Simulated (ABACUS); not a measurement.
## Single-point calculation at one volume of an equation of state, with input and output: Ni (part 2 of 2)

Continued. System: Ni (Im-3m, 1 atom in the cell). Method: Kohn-Sham DFT of a periodic cell, PBE, PseudoDojo NC SR 0.4.1 PBE standard, spin-polarised (ABACUS 3.10.1); cutoff 1360.57 eV, 13×13×13 k-mesh, fermi-dirac of 0.05 eV, collinear spins. The structure derives from a Materials Project entry. It belongs to a series of runs on one base structure; here: volume scaled by 1.02. The settings are looser than a standard set-up, so the numbers are not reference values.

Geometry of the input (Å; fractional positions):
```
-1.3929  1.3929  1.3929
1.3929  -1.3929  1.3929
1.3929  1.3929  -1.3929
Ni 0.0000  0.0000  0.0000
```

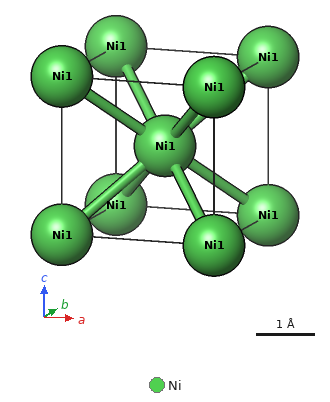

Figure 1. The structure as given in the input (ball-and-stick view of the cell 2 times as large as that of the calculation, set on its symmetry axes, seen slightly off an axis; atoms are numbered from 1 in the order of the input).

What the program printed, continued
```
----------------------------------------------------------
 E_KohnSham     -335.2774693534      -4561.6839942263
 E_Harris       -335.3060652689      -4562.0730616171
 E_Fermi        1.7065081585         23.2182346386
----------------------------------------------------------

 LCAO ALGORITHM --------------- ION=   1  ELEC=   6--------------------------------
          total magnetism (Bohr mag/cell) = 0.634011
       absolute magnetism (Bohr mag/cell) = 0.634096
                        nelec for spin up = 9.31701
                      nelec for spin down = 8.68299

 Density error is 0.00055889028101
----------------------------------------------------------
     Energy           Rydberg                 eV
----------------------------------------------------------
 E_KohnSham     -335.2774709671      -4561.6840161824
 E_Harris       -335.3003012899      -4561.9946386593
 E_Fermi        1.7064439544         23.2173610971
----------------------------------------------------------

 LCAO ALGORITHM --------------- ION=   1  ELEC=   7--------------------------------
          total magnetism (Bohr mag/cell) = 0.633054
       absolute magnetism (Bohr mag/cell) = 0.633158
                        nelec for spin up = 9.31653
                      nelec for spin down = 8.68347

 Density error is 0.00015489192581
----------------------------------------------------------
     Energy           Rydberg                 eV
----------------------------------------------------------
 E_KohnSham     -335.2774716491      -4561.6840254618
 E_Harris       -335.2757649669      -4561.6608048583
 E_Fermi        1.7053245321         23.2021305763
----------------------------------------------------------

 LCAO ALGORITHM --------------- ION=   1  ELEC=   8--------------------------------
          total magnetism (Bohr mag/cell) = 0.633535
       absolute magnetism (Bohr mag/cell) = 0.633632
                        nelec for spin up = 9.31677
                      nelec for spin down = 8.68323

 Density error is 7.27889390809e-05
----------------------------------------------------------
     Energy           Rydberg                 eV
----------------------------------------------------------
 E_KohnSham     -335.2774716874      -4561.6840259828
 E_Harris       -335.2757826302      -4561.6610451800
 E_Fermi        1.7053495921         23.2024715345
----------------------------------------------------------

 LCAO ALGORITHM --------------- ION=   1  ELEC=   9--------------------------------
          total magnetism (Bohr mag/cell) = 0.634058
       absolute magnetism (Bohr mag/cell) = 0.634158
                        nelec for spin up = 9.31703
                      nelec for spin down = 8.68297

 Density error is 1.97849022145e-05
----------------------------------------------------------
     Energy           Rydberg                 eV
----------------------------------------------------------
 E_KohnSham     -335.2774717016      -4561.6840261754
 E_Harris       -335.2768506164      -4561.6755758779
 E_Fermi        1.7054204579         23.2034357129
----------------------------------------------------------

 LCAO ALGORITHM --------------- ION=   1  ELEC=  10--------------------------------
          total magnetism (Bohr mag/cell) = 0.633875
       absolute magnetism (Bohr mag/cell) = 0.633975
                        nelec for spin up = 9.31694
                      nelec for spin down = 8.68306

 Density error is 6.63622689311e-06
----------------------------------------------------------
     Energy           Rydberg                 eV
----------------------------------------------------------
 E_KohnSham     -335.2774717030      -4561.6840261950
 E_Harris       -335.2770652825      -4561.6784965604
 E_Fermi        1.7054200241         23.2034298117
----------------------------------------------------------

 LCAO ALGORITHM --------------- ION=   1  ELEC=  11--------------------------------
          total magnetism (Bohr mag/cell) = 0.633829
       absolute magnetism (Bohr mag/cell) = 0.633929
                        nelec for spin up = 9.31691
                      nelec for spin down = 8.68309

 Density error is 3.6664611364e-06
----------------------------------------------------------
     Energy           Rydberg                 eV
----------------------------------------------------------
 E_KohnSham     -335.2774717030      -4561.6840261944
 E_Harris       -335.2772976805      -4561.6816584976
 E_Fermi        1.7054274991         23.2035315133
----------------------------------------------------------

 LCAO ALGORITHM --------------- ION=   1  ELEC=  12--------------------------------
          total magnetism (Bohr mag/cell) = 0.633776
       absolute magnetism (Bohr mag/cell) = 0.633875
                        nelec for spin up = 9.31689
                      nelec for spin down = 8.68311

 Density error is 3.87557327648e-07
----------------------------------------------------------
     Energy           Rydberg                 eV
----------------------------------------------------------
 E_KohnSham     -335.2774717032      -4561.6840261979
 E_Harris       -335.2774696740      -4561.6839985887
 E_Fermi        1.7054320176         23.2035929916
----------------------------------------------------------

 LCAO ALGORITHM --------------- ION=   1  ELEC=  13--------------------------------
          total magnetism (Bohr mag/cell) = 0.633774
       absolute magnetism (Bohr mag/cell) = 0.633873
                        nelec for spin up = 9.31689
                      nelec for spin down = 8.68311

 Density error is 1.90199229135e-07
----------------------------------------------------------
     Energy           Rydberg                 eV
----------------------------------------------------------
 E_KohnSham     -335.2774717033      -4561.6840261982
 E_Harris       -335.2774734581      -4561.6840500736
 E_Fermi        1.7054320729         23.2035937429
----------------------------------------------------------

 LCAO ALGORITHM --------------- ION=   1  ELEC=  14--------------------------------
          total magnetism (Bohr mag/cell) = 0.633774
       absolute magnetism (Bohr mag/cell) = 0.633873
                        nelec for spin up = 9.31689
                      nelec for spin down = 8.68311

 Density error is 8.81304850242e-09
----------------------------------------------------------
     Energy           Rydberg                 eV
----------------------------------------------------------
 E_KohnSham     -335.2774717031      -4561.6840261964
 E_KS(sigma->0) -335.2770198294      -4561.6778781386
 E_Harris       -335.2774712521      -4561.6840200594
 E_band         -13.5435199398       -184.2690421580
 E_one_elec     -167.0674895527      -2273.0698084727
 E_Hartree      99.5276500883        1354.1431497517
 E_xc           -43.7550252923       -595.3176601091
 E_Ewald        -223.9817031990      -3047.4274112508
 E_entropy(-TS) -0.0009037475        -0.0122961155
 E_descf        0.0000000000         0.0000000000
 E_exx          0.0000000000         0.0000000000
 E_Fermi        1.7054319959         23.2035926960
----------------------------------------------------------

 charge density convergence is achieved
 final etot is -4561.6840262 eV
 EFERMI = 23.203592696 eV

 STATE ENERGY(eV) AND OCCUPATIONS    NSPIN == 2
SPIN UP :
 1/84 kpoint (Cartesian) = 0.0000 0.0000 0.0000 (316 pws)
       1       -78.3877    0.000455166
       2       -39.0693    0.000455166
       3       -39.0693    0.000455166
       4       -39.0693    0.000455166
       5        9.80204    0.000455166
       6        20.5457    0.000455166
       7        20.5457    0.000455166
       8        20.5457    0.000455166
       9        22.2900    0.000455166
      10        22.2900    0.000455166

 2/84 kpoint (Cartesian) = 0.027613 -0.027613 0.0000 (311 pws)
       1       -78.3847     0.00546199
       2       -39.0868     0.00546199
       3       -39.0748     0.00546199
       4       -39.0692     0.00546199
       5        10.0581     0.00546199
       6        20.4789     0.00546199
       7        20.5430     0.00546199
       8        20.6824     0.00546199
       9        22.2252     0.00546199
      10        22.2969     0.00546199

 3/84 kpoint (Cartesian) = 0.055226 -0.055226 0.0000 (306 pws)
       1       -78.3764     0.00546199
       2       -39.1349     0.00546199
       3       -39.0900     0.00546199
       4       -39.0690     0.00546199
       5        10.8138     0.00546199
       6        20.2955     0.00546199
       7        20.5114     0.00546199
       8        21.0715     0.00546199
       9        22.0919     0.00546199
      10        22.3188     0.00546199

 4/84 kpoint (Cartesian) = 0.082839 -0.082839 0.0000 (311 pws)
       1       -78.3647     0.00546199
       2       -39.2020     0.00546199
       3       -39.1113     0.00546199
       4       -39.0688     0.00546199
       5        12.0312     0.00546199
       6        20.0403     0.00546199
       7        20.4463     0.00546199
       8        21.6475     0.00546199
       9        22.0188     0.00546199
      10        22.3564     0.00546199

 5/84 kpoint (Cartesian) = 0.11045 -0.11045 0.0000 (313 pws)
       1       -78.3525     0.00546199
       2       -39.2711     0.00546199
       3       -39.1336     0.00546199
       4       -39.0685     0.00546199
       5        13.6348     0.00546199
       6        19.7738     0.00546199
       7        20.5965     0.00546199
       8        22.0587     0.00546199
       9        22.2976     0.00546199
      10        22.4052     0.00546199

 6/84 kpoint (Cartesian) = 0.13806 -0.13806 0.0000 (313 pws)
       1       -78.3436     0.00546199
       2       -39.3227     0.00546199
       3       -39.1520     0.00546199
       4       -39.0683     0.00546199
       5        15.3364     0.00546199
       6        19.5564     0.00546199
       7        21.8435     0.00546199
       8        22.3230     0.00546199
       9        22.4527     0.00546199
      10        22.8701     0.00545508

[... levels at 162 further k points ...]

-------------------------------------------------
 Total Magnetism (uB)
-------------------------------------------------
                        Ni1         0.6337736194
-------------------------------------------------

 correction force for each atom along direction 1 is 7.17533e-14
 correction force for each atom along direction 2 is -3.46213e-14
 correction force for each atom along direction 3 is -1.04586e-13
------------------------------------------------------------------------------------------
 TOTAL-FORCE (eV/Angstrom)
------------------------------------------------------------------------------------------
                       Ni1         0.0000000000         0.0000000000         0.0000000000
------------------------------------------------------------------------------------------

----------------------------------------------------------------
 TOTAL-STRESS (KBAR)
----------------------------------------------------------------
       417.5529419182        -0.0000000000        -0.0000000000
        -0.0000000000       417.5529419182         0.0000000000
         0.0000000000         0.0000000000       417.5529419182
----------------------------------------------------------------
 TOTAL-PRESSURE: 417.552942 KBAR

 --------------------------------------------
 !FINAL_ETOT_IS -4561.6840261963952798 eV
 --------------------------------------------
```

Standard output
```
ABACUS v3.10.1

               Atomic-orbital Based Ab-initio Computation at UStc

128

%%%%%%%%%%%%%%%%%%%%%%%%%%%%%%%%%%%%%%%%%%%%%%%%%%%%%%%%%%%%%%%%%%%%%%%%%%%%%%%%%%%%%%%%%%%%%%%%%%%%%%%%%
 Warning: the number of valence electrons in pseudopotential > 10 for Ni: [Ar] 3d8 4s2
 Pseudopotentials with additional electrons can yield (more) accurate outcomes, but may be less efficient.
 If you're confident that your chosen pseudopotential is appropriate, you can safely ignore this warning.
%%%%%%%%%%%%%%%%%%%%%%%%%%%%%%%%%%%%%%%%%%%%%%%%%%%%%%%%%%%%%%%%%%%%%%%%%%%%%%%%%%%%%%%%%%%%%%%%%%%%%%%%%

 UNIFORM GRID DIM        : 30 * 30 * 30
 UNIFORM GRID DIM(BIG)   : 15 * 15 * 15
 ---------------------------------------------------------
 Self-consistent calculations for electrons
 ---------------------------------------------------------
 SPIN    KPOINTS         PROCESSORS  THREADS     NBASE
 2       168             4           4           10
 ---------------------------------------------------------
 Use Systematically Improvable Atomic bases
 ---------------------------------------------------------
 ELEMENT ORBITALS        NBASE       NATOM       XC
 Ni      2s1p1d-7au      10          1
 ---------------------------------------------------------
 Initial plane wave basis and FFT box
 ---------------------------------------------------------
 -------------------------------------------
 SELF-CONSISTENT :
 -------------------------------------------
 START CHARGE      : atomic
 ITER      TMAG       AMAG        ETOT/eV          EDIFF/eV         DRHO
 GE1      5.58e-01   5.58e-01  -4.56181282e+03   0.00000000e+00   8.0819e-02
 GE2      4.66e-01   4.68e-01  -4.56172129e+03   9.15245136e-02   3.5063e-02
 GE3      5.56e-01   5.56e-01  -4.56166314e+03   5.81555655e-02   1.6723e-02
 GE4      6.20e-01   6.20e-01  -4.56168347e+03  -2.03277356e-02   4.5863e-03
 GE5      6.33e-01   6.33e-01  -4.56168399e+03  -5.28178121e-04   1.9075e-03
 GE6      6.34e-01   6.34e-01  -4.56168402e+03  -2.19560797e-05   5.5889e-04
 GE7      6.33e-01   6.33e-01  -4.56168403e+03  -9.27944344e-06   1.5489e-04
 GE8      6.34e-01   6.34e-01  -4.56168403e+03  -5.20980890e-07   7.2789e-05
 GE9      6.34e-01   6.34e-01  -4.56168403e+03  -1.92623154e-07   1.9785e-05
 GE10     6.34e-01   6.34e-01  -4.56168403e+03  -1.95088735e-08   6.6362e-06
 GE11     6.34e-01   6.34e-01  -4.56168403e+03   5.46016440e-10   3.6665e-06
 GE12     6.34e-01   6.34e-01  -4.56168403e+03  -3.50192980e-09   3.8756e-07
 GE13     6.34e-01   6.34e-01  -4.56168403e+03  -3.04717390e-10   1.9020e-07
 GE14     6.34e-01   6.34e-01  -4.56168403e+03   1.82211718e-09   8.8130e-09
----------------------------------------------------------------
 TOTAL-STRESS (KBAR)
----------------------------------------------------------------
       417.5529419182        -0.0000000000        -0.0000000000
        -0.0000000000       417.5529419182         0.0000000000
         0.0000000000         0.0000000000       417.5529419182
----------------------------------------------------------------
 TOTAL-PRESSURE: 417.552942 KBAR
```

File mulliken.txt
```
 0
CALCULATE THE MULLIkEN ANALYSIS FOR EACH ATOM
 Total charge of spin 1:	9.317
 Total charge of spin 2:	8.683
 Total charge:	18
Decomposed Mulliken populations
0                             Zeta of Ni              Spin 1              Spin 2                 Sum                Diff
s                                      0              1.0020              1.0020              2.0039              0.0000
s                                      1              0.6186              0.6239              1.2425             -0.0054
SUM OVER M+Zeta                                       1.6206              1.6259              3.2464             -0.0053

pz                                     0              0.9999              0.9999              1.9998              0.0000
px                                     0              0.9997              0.9996              1.9993              0.0000
py                                     0              0.9999              0.9999              1.9998              0.0000
SUM OVER M                                            2.9995              2.9994              5.9989              0.0001
SUM OVER M+Zeta                                       2.9995              2.9994              5.9989              0.0001

dz^2                                   0              0.9590              0.9227              1.8817              0.0362
dxz                                    0              0.9265              0.7551              1.6815              0.1714
dyz                                    0              0.9557              0.7157              1.6715              0.2400
dx^2-y^2                               0              0.9675              0.9147              1.8822              0.0529
dxy                                    0              0.8882              0.7496              1.6378              0.1385
SUM OVER M                                            4.6969              4.0578              8.7546              0.6391
SUM OVER M+Zeta                                       4.6969              4.0578              8.7546              0.6391

SUM OVER M+Zeta+L                                     9.3169              8.6831             18.0000              0.6338

Total Charge on atom:                 Ni             18.0000
Total Magnetism on atom:              Ni              0.6338
```

Key numbers

- outcome: converged
- space group (tolerance 0.01 Å): Im-3m (229)
- electrons treated: 18
- free energy: −4561.6840 eV
- Fermi energy: 23.204 eV
- gap on the k-point mesh: none (metallic)
- net moment of the cell: 0.63 μB
- integrated absolute moment: 0.63 μB
- pressure: 41.76 GPa
- largest force (length of the vector): under 0.001 eV/Å

Remarks

Settings noted for this run: volume scaled by 1.02. The settings depart from the standard set-up of this series, which can bear on the numbers. Points of doubt noted for this run: home made orbitals.

Hardware: 4 MPI ranks of AMD EPYC 7B13 (Zen 3). The host was shared with other jobs.
